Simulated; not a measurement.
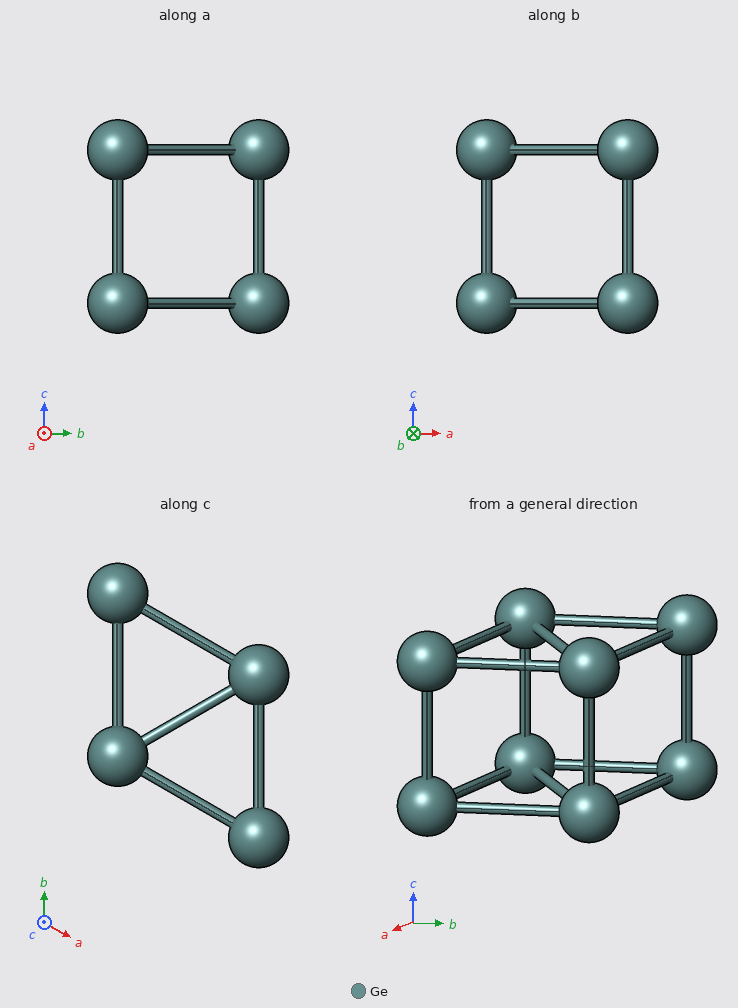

Ball-and-stick representation of a periodic structure, projected along the a axis, along the b axis, along the c axis and from a general direction. The conventional unit cell is drawn as a box.

The cell is given by a = 2.81 Å, b = 2.81 Å, c = 2.65 Å, α = 90.00°, β = 90.00°, γ = 120.00°.

Sticks mark Ge–Ge up to 2.93 Å (cut-off distances).

Count the atoms in the cell.

1 (germanium), counting shared atoms by their share.

Space group?

P6/mmm (No. 191), with Ge on 1a.

What structure family is shown?

Simple hexagonal.

How do the bonded atoms link up through the crystal?

The bonds build a three-dimensional framework.

Origin of the cell: a structure listed in the Materials Project, with elements exchanged, so it need not be a known form of the compound. The cell was then strained or its atoms displaced on purpose. An electronic-structure calculation with the program was run on it.

At this level of theory the cell isn't at rest (compressed, at 5 GPa), so its distances can differ from those at equilibrium, the more so the softer the solid.

The PBE single point behind this took 2.9 s of wall time on one thread (processor not recorded). The command was `dft run input.yaml --threads 1 --pin off --max-ram 1331MiB --backend cpu --events-out ev --progress --plain --runs-dir out`. The program was a development build.
